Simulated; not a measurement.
Consider Ti14Ge (cell with a defect).

Input file:

```
crystal:
  lattice:
    - [6.511011052, 0.0, 0.0]
    - [0.0, 6.511011052, 0.0]
    - [0.0, 0.0, 6.511011052]
  atoms:
    - { symbol: Ge, position: [0.25, 0.25, 0.25] }
    - { symbol: Ti, position: [0.5, 0.0, 0.0] }
    - { symbol: Ti, position: [0.0, 0.5, 0.0] }
    - { symbol: Ti, position: [0.0, 0.0, 0.5] }
    - { symbol: Ti, position: [0.5, 0.5, 0.0] }
    - { symbol: Ti, position: [0.5, 0.0, 0.5] }
    - { symbol: Ti, position: [0.75, 0.25, 0.25] }
    - { symbol: Ti, position: [0.0, 0.5, 0.5] }
    - { symbol: Ti, position: [0.25, 0.75, 0.25] }
    - { symbol: Ti, position: [0.25, 0.25, 0.75] }
    - { symbol: Ti, position: [0.5, 0.5, 0.5] }
    - { symbol: Ti, position: [0.75, 0.75, 0.25] }
    - { symbol: Ti, position: [0.75, 0.25, 0.75] }
    - { symbol: Ti, position: [0.25, 0.75, 0.75] }
    - { symbol: Ti, position: [0.75, 0.75, 0.75] }
basis:
  ecutwfc: 420
  xc_grid: 2
kpoints:
  mp_grid: { grid: [4, 4, 4], shift: [0.5, 0.5, 0.5] }
hamiltonian:
  xc: pbe
scf:
  occupations: { method: gaussian, width: 0.1 }
output:
  forces: true
  stress: false
  eigenvalues: true
  write_density: true
  write_potential: true
  elf: true
  volumetric_format: npy
relax:
  adjacent_minimum: "off"
  f_tol: 0.02
  max_steps: 60
```

Command:

```sh
dft run input.yaml --threads 4 --pin off --max-ram 8192MiB --backend cpu --events-out ev --progress --plain --runs-dir out
```

The fields are those of the relaxed geometry.

Computed without spin polarisation.

All numbers below come from DFT PBE, scalar-relativistic, plane waves, PAW.

> What can the converged valence pseudo-density and electron localisation function tell about the bonding?

Ti–Ti (2.67 Å): the density is about 0.22 e/Å³ at the midpoint; the ELF is about 0.15 at the midpoint (no localised pair shows between them).
Ti–Ge (2.75 Å): the density is about 0.25 e/Å³ at the midpoint; the ELF is about 0.40 at the midpoint.
Ti–Ti (2.76 Å): the density is about 0.2 e/Å³ at the midpoint; the ELF is about 0.15 at the midpoint: no localised pair shows between them.
Ti–Ti (2.82 Å): the density is about 0.22 e/Å³ at the midpoint; the ELF is about 0.25 at the midpoint (no localised pair shows between them).
The ELF has a maximum of about 0.75 in the space between the atoms, 1.8 Å from four Ti atoms, on no atom or two-centre bond.

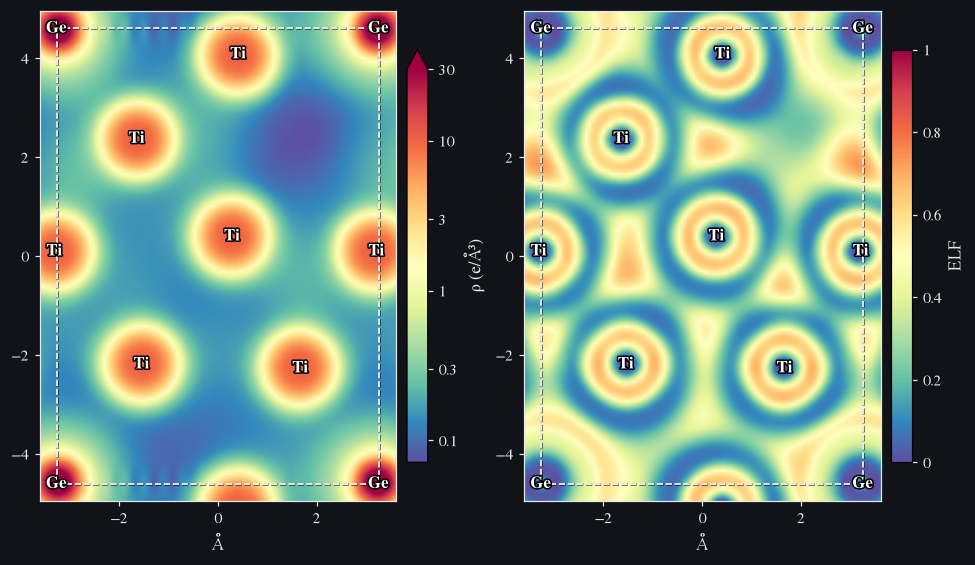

Computed valence pseudo-density and electron localisation function on the (011̄) plane of the calculation cell, in this order. 

Core electrons are frozen (PAW), and the valence fields are smoothed inside the atomic spheres.

A run of the PBE relaxation behind this (15 atoms in its input) needed 59 s on 4 threads of Intel Xeon Platinum 8488C (Sapphire Rapids), with a peak memory of 1 GiB. The host was shared with other jobs. The program was a development build.
